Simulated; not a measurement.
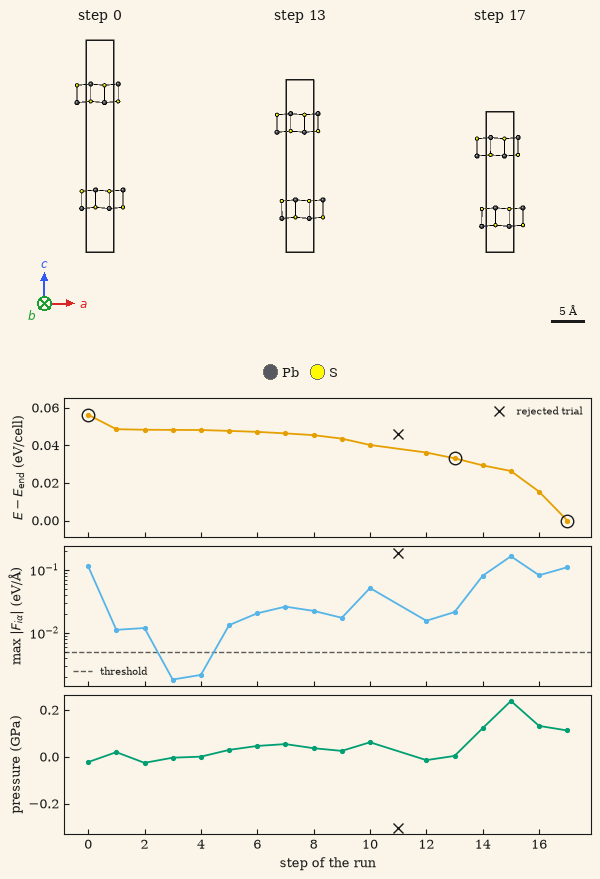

Frames of a relaxation of a crystal of PbS (built on the database structure type), marked on the history of the run. A ball-and-stick model of the cell of the calculation, seen along the b axis.

Computed with an electronic-structure code, DFT, PBE-D3(BJ), plane waves, PAW.

Input
```yaml
crystal:
  lattice:
    - [2.98372052, -2.98370968, 0.0]
    - [2.98372052, 2.98370968, 0.0]
    - [0.0, 0.0, 32.51740387]
  atoms:
    - { symbol: Pb, position: [0.83701531, 0.16298469, 0.20620021] }
    - { symbol: Pb, position: [0.16298469, 0.83701531, 0.79379979] }
    - { symbol: Pb, position: [0.33701531, 0.66298469, 0.29379979] }
    - { symbol: Pb, position: [0.66298469, 0.33701531, 0.70620021] }
    - { symbol: S, position: [0.16172904, 0.83827096, 0.71202147] }
    - { symbol: S, position: [0.83827096, 0.16172904, 0.28797853] }
    - { symbol: S, position: [0.66172904, 0.33827096, 0.78797853] }
    - { symbol: S, position: [0.33827096, 0.66172904, 0.21202147] }
kpoints:
  mp_grid: { grid: [6, 6, 2] }
hamiltonian:
  xc: pbe
  dispersion: d3bj
scf:
  occupations: { method: fermi_dirac, width: 0.02 }
relax:
  f_tol: 0.005
  cell: {}
output:
  write_density: true
  write_potential: true
  elf: true
  volumetric_format: npy
```

Launched with:
```bash
dft run input.yaml --threads 4 --pin off --max-ram 5529MiB --backend cpu --events-out ev --progress --plain --runs-dir out
```

Q: What happens along the run?

A: The run was cut off at its time limit before the relaxation converged, so the last structure is only a point on the way. After 16 accepted moves (17 points after the start) the energy has fallen by 56.3 meV per cell of the calculation. Largest force component: 0.11 eV/Å at the start, 0.11 eV/Å at the end. Pressure: −0.02 GPa at the start and 0.11 GPa at the end. The line search rejected the trial step at point 11 of the run, counted from 0. The largest moves relative to the cell, 0.47 Å, are those of Pb1, Pb2, Pb3 and Pb4. Pb1 goes along −c. Largest moves by element: Pb 0.47 Å, S 0.43 Å. The drawn cell changes as follows: a = b 4.220 → 4.207 Å (−0.3 %), c 32.517 → 21.576 Å (−33.6 %); the volume changes by −34.0 %. Near-neighbour distances that change, for instance: Pb1–S8 2.982 → 2.951 Å, Pb1–S8 (another image) 2.997 → 3.009 Å, Pb1–S8 (another image) 2.990 → 2.980 Å. The space group stays Cmce (No. 64). From step 0 to 13: Pb atoms move most (0.27 Å), volume −19.2 %, energy −23.2 meV per cell of the calculation. From step 13 to 17: Pb atoms move most (0.26 Å), volume −18.4 %, energy −33.1 meV per cell of the calculation.

```json
{"step": "0", "E − E(0), meV/atom": "0.00", "largest force component, eV/Å": "0.1141", "pressure, GPa": "-0.02", "volume, Å³/atom": "72.372", "note": ""}
{"step": "1", "E − E(0), meV/atom": "-0.97", "largest force component, eV/Å": "0.0112", "pressure, GPa": "0.02", "volume, Å³/atom": "71.745", "note": ""}
{"step": "2", "E − E(0), meV/atom": "-1.00", "largest force component, eV/Å": "0.0119", "pressure, GPa": "-0.03", "volume, Å³/atom": "71.797", "note": ""}
{"step": "3", "E − E(0), meV/atom": "-1.01", "largest force component, eV/Å": "0.0018", "pressure, GPa": "0.00", "volume, Å³/atom": "71.732", "note": ""}
{"step": "4", "E − E(0), meV/atom": "-1.02", "largest force component, eV/Å": "0.0022", "pressure, GPa": "0.00", "volume, Å³/atom": "71.671", "note": ""}
{"step": "5", "E − E(0), meV/atom": "-1.08", "largest force component, eV/Å": "0.0133", "pressure, GPa": "0.03", "volume, Å³/atom": "70.963", "note": ""}
{"step": "6", "E − E(0), meV/atom": "-1.14", "largest force component, eV/Å": "0.0204", "pressure, GPa": "0.05", "volume, Å³/atom": "70.110", "note": ""}
{"step": "7", "E − E(0), meV/atom": "-1.24", "largest force component, eV/Å": "0.0261", "pressure, GPa": "0.05", "volume, Å³/atom": "68.812", "note": ""}
{"step": "8", "E − E(0), meV/atom": "-1.36", "largest force component, eV/Å": "0.0223", "pressure, GPa": "0.04", "volume, Å³/atom": "67.597", "note": ""}
{"step": "9", "E − E(0), meV/atom": "-1.59", "largest force component, eV/Å": "0.0174", "pressure, GPa": "0.03", "volume, Å³/atom": "65.423", "note": ""}
{"step": "10", "E − E(0), meV/atom": "-2.01", "largest force component, eV/Å": "0.0515", "pressure, GPa": "0.06", "volume, Å³/atom": "61.956", "note": ""}
{"step": "11", "E − E(0), meV/atom": "-1.29", "largest force component, eV/Å": "0.1881", "pressure, GPa": "-0.30", "volume, Å³/atom": "58.376", "note": "rejected"}
{"step": "12", "E − E(0), meV/atom": "-2.52", "largest force component, eV/Å": "0.0156", "pressure, GPa": "-0.01", "volume, Å³/atom": "60.137", "note": ""}
{"step": "13", "E − E(0), meV/atom": "-2.90", "largest force component, eV/Å": "0.0214", "pressure, GPa": "0.00", "volume, Å³/atom": "58.462", "note": ""}
{"step": "14", "E − E(0), meV/atom": "-3.37", "largest force component, eV/Å": "0.0806", "pressure, GPa": "0.12", "volume, Å³/atom": "55.782", "note": ""}
{"step": "15", "E − E(0), meV/atom": "-3.75", "largest force component, eV/Å": "0.1642", "pressure, GPa": "0.24", "volume, Å³/atom": "52.335", "note": ""}
{"step": "16", "E − E(0), meV/atom": "-5.12", "largest force component, eV/Å": "0.0820", "pressure, GPa": "0.13", "volume, Å³/atom": "51.156", "note": ""}
{"step": "17", "E − E(0), meV/atom": "-7.04", "largest force component, eV/Å": "0.1099", "pressure, GPa": "0.11", "volume, Å³/atom": "47.730", "note": ""}
```

Timing: the PBE-D3(BJ) relaxation behind this (8 atoms in its input) was stopped at its time limit after 5.8 min of wall time on 4 threads of Intel Xeon at 2.5 GHz (Skylake/Cascade Lake), with a peak memory of 1.3 GiB. The host was shared, so the time is rough. The program was a development build.
